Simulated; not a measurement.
# Si: what the fields show

Input

```
crystal:
  lattice:
    - [4.7155229196, -2.722508427, -1.8887253244]
    - [0.0, 0.0, -5.6661759732]
    - [4.7155229196, 8.1675252811, 0.0]
  atoms:
    - { symbol: Si, position: [0.0527411835, 0.2331349598, 0.2492841929] }
    - { symbol: Si, position: [0.5527411835, 0.7331349598, 0.7492841929] }
    - { symbol: Si, position: [0.9472588165, 0.7668650402, 0.7507158071] }
    - { symbol: Si, position: [0.4472588165, 0.2668650402, 0.2507158071] }
    - { symbol: Si, position: [0.5, 0.7875785375, 0.5] }
    - { symbol: Si, position: [0.0, 0.2875785375, 1.0] }
    - { symbol: Si, position: [0.6524443024, 0.8651365449, 0.1510126882] }
    - { symbol: Si, position: [0.1524443024, 0.3651365449, 0.6510126882] }
    - { symbol: Si, position: [0.900296881, 0.1158523521, 0.5982715047] }
    - { symbol: Si, position: [0.400296881, 0.6158523521, 0.0982715047] }
    - { symbol: Si, position: [0.3475556976, 0.1348634551, 0.8489873118] }
    - { symbol: Si, position: [0.8475556976, 0.6348634551, 0.3489873118] }
    - { symbol: Si, position: [0.5, 0.2124214625, 0.5] }
    - { symbol: Si, position: [0.0, 0.7124214625, 1.0] }
    - { symbol: Si, position: [0.099703119, 0.8841476479, 0.4017284953] }
    - { symbol: Si, position: [0.599703119, 0.3841476479, 0.9017284953] }
basis:
  ecutwfc: 500
kpoints:
  mp_grid: { grid: [7, 7, 4] }
hamiltonian:
  xc: r2scan
scf:
  occupations: { method: gaussian, width: 0.15 }
output:
  forces: true
  stress: true
  eigenvalues: true
  write_density: true
  write_potential: true
  elf: true
  volumetric_format: npy
```

Command:

```sh
dft run input.yaml --threads 2 --pin off --max-ram 5120MiB --backend cpu --events-out ev --progress --plain --runs-dir out
```

Space group R-3; a cell that goes back to a database of computed crystals (as listed there, or changed since), not necessarily the ambient phase.

All numbers below come from an electronic-structure code, DFT r2SCAN, scalar-relativistic, plane waves, PAW.

Core electrons are frozen (PAW), and the valence fields are smoothed inside the atomic spheres.

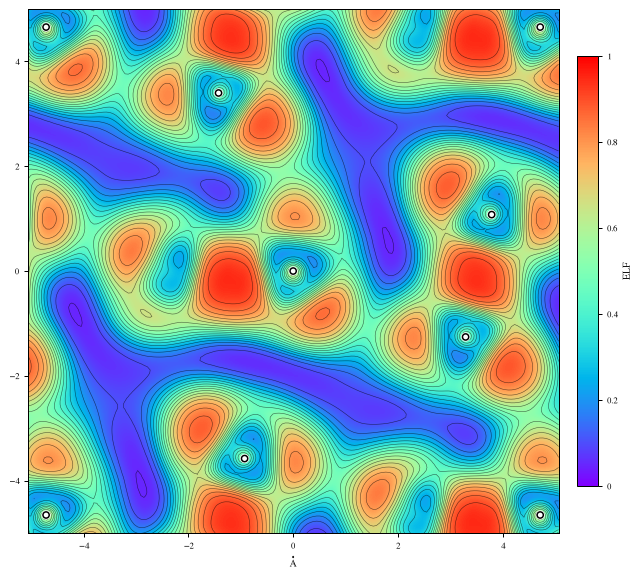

Figure 1. ELF on the (11̄0) plane of the calculation cell. Circles mark the nuclei in the plane (Si).

Question: Describe what can be read from this map.

Answer:
- Atoms in the plane: Si.
- Atoms just off the plane (Si, 0.4 Å away) can leave unmarked features too.
- Si–Si (2.39 Å): the ELF peaks at about 0.95 between the atoms (a covalent bond).

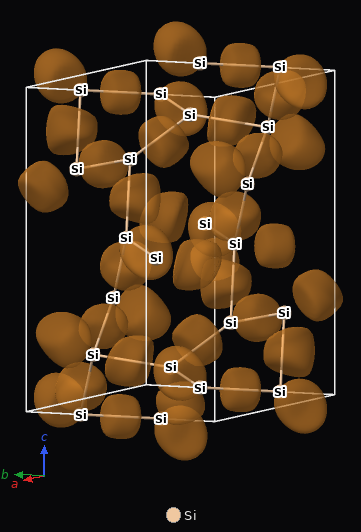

Figure 2. Isosurface of the ELF at 0.75 (orange), seen at an oblique angle. Core shells and regions of very low density are left out. Sticks mark near contacts.

Question: Identify the bonds, lone pairs and shells in this picture.

Answer: At this value the surface marks out 32 regions between bonded Si–Si atoms (shared pairs), counted in one cell of 16 atoms. Any copies at cell faces, edges or corners count once. Profiles from the grid: Si–Si (2.34 Å): the ELF peaks at about 0.95 between the atoms, as expected for a covalent bond.

Timing: the r2SCAN single point behind this (16 atoms in its input) took 2.1 min on 2 threads of Arm Neoverse V1, with a peak memory of 1.8 GiB. The host was shared, and the program was a development build.
